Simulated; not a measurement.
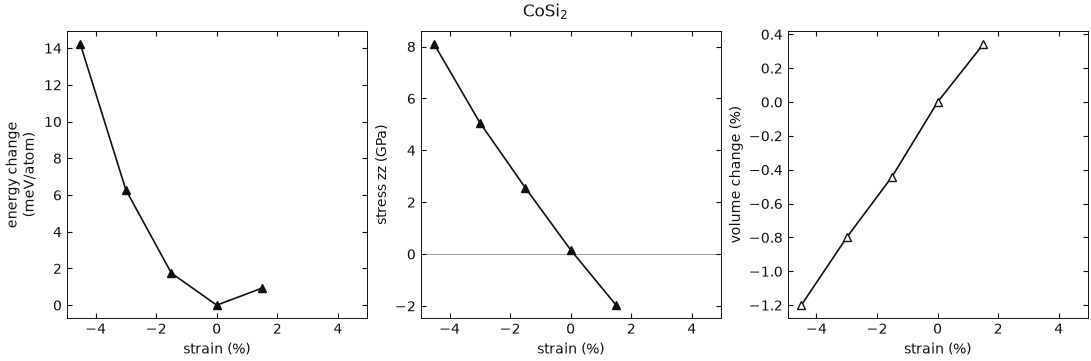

The figure shows the energy change, stress zz and volume change against strain for CoSi₂, space group Fm-3m (No. 225).

Starting cell:
```yaml
crystal:
  lattice:
    - [2.65625, 2.65625, 0.00000]
    - [-2.65625, 2.65625, 0.00000]
    - [0.00000, 0.00000, 5.31251]
  atoms:
    - { symbol: Co, position: [0.00000, 0.00000, 0.00000] }
    - { symbol: Co, position: [0.50000, 0.50000, 0.50000] }
    - { symbol: Si, position: [0.00000, 0.50000, 0.75000] }
    - { symbol: Si, position: [0.50000, 0.00000, 0.75000] }
    - { symbol: Si, position: [0.50000, 0.00000, 0.25000] }
    - { symbol: Si, position: [0.00000, 0.50000, 0.25000] }
```

Method: energy, stress and cell of a relaxed crystal along a series of strains, atoms and what the cell freedom names relaxed within the symmetry; stress is positive in compression; plane waves with PAW datasets, Γ-centred k mesh; energies extrapolated to zero smearing. Level: PBEsol, no spin polarisation.

wave cutoff 420 eV; k mesh 10×10×8; occupations Gaussian; smearing width 0.1 eV; strain kind uniaxial along c; cell freedom lengths a and b free, angles held.

The points at strain 3.0 % and 4.5 % are left out of the plot. What values does the calculation give there?

| strain (%) | energy change (meV/atom) | stress zz (GPa) | volume change (%) |
| --- | --- | --- | --- |
| 3.0 | 4.46 | −4.00 | 0.74 |
| 4.5 | 10.13 | −5.76 | 1.12 |

Limits of the calculation: given cell holds a small stress on this mesh; no spin polarisation, a magnetic state may lie lower.

Wall time of the runs with 6 atoms in the input: PBEsol single point, 25 s; PBEsol cell relaxation (6 runs), 2 to 3.5 min each. They ran on one thread of AMD EPYC 7R43 (Zen 3). Launch command: `dft run input.yaml --threads 1 --pin off --max-ram 2560MiB --backend cpu --events-out ev --progress --plain --runs-dir out`. This isn't a like-for-like benchmark. The hosts were shared, so the times are rough. The program was a development build.
